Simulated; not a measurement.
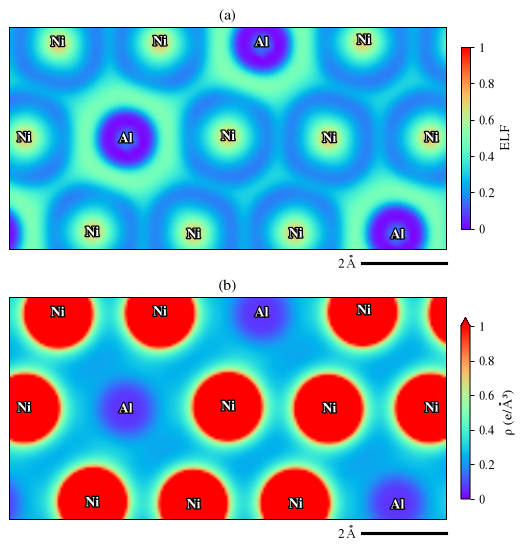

Figure 1: AlNi3. (a) electron localisation function; (b) valence electron density on the (111) plane of the standardised cell.

Space group P1; a structure from a database of computed crystals, not necessarily the ambient phase; changed on purpose from its base cell (atoms moved at random by about 0.05 A); not relaxed (largest force 0.8 eV/Å); computed pressure about 8 GPa in this cell; the program warned that a starting moment wasn't kept; spin-polarised, but the moments vanished.

Theory: Kohn-Sham DFT of a periodic cell, PBE, built-in PAW.

Interpret the plot.

Atoms in the plane: Ni and Al. Al–Ni (2.38 Å): ρ at the midpoint is about 0.35 e/Å³; the ELF is about 0.40 at the midpoint. Ni–Ni (2.41 Å): ρ at the midpoint is about 0.36 e/Å³; the ELF is about 0.25 at the midpoint: no shared electron pair shows on this line. Al–Ni (2.43 Å): ρ at the midpoint is about 0.32 e/Å³; the ELF is about 0.40 at the midpoint. Ni–Ni (2.43 Å): ρ is about 0.35 e/Å³ halfway; the ELF is about 0.25 at the midpoint (no shared electron pair shows on this line). Between the atoms the lowest density in this plane is 0.22 e/Å³. The features right at Ni lie inside the PAW spheres, where the map follows smoothed inner orbitals and isn't to be read closely.

Metal or insulator at this level of theory?

It has no gap at the Fermi level in this calculation.

Time and hardware: the PBE single point behind this (4 atoms in its input) needed 97 s of wall time on 2 threads of Arm Neoverse V1, with a peak memory of 0.95 GiB. Command: `dft run input.yaml --threads 2 --pin off --max-ram 5120MiB --backend cpu --events-out ev --progress --plain --runs-dir out`. The host was shared, so the time is rough. The program was a development build.
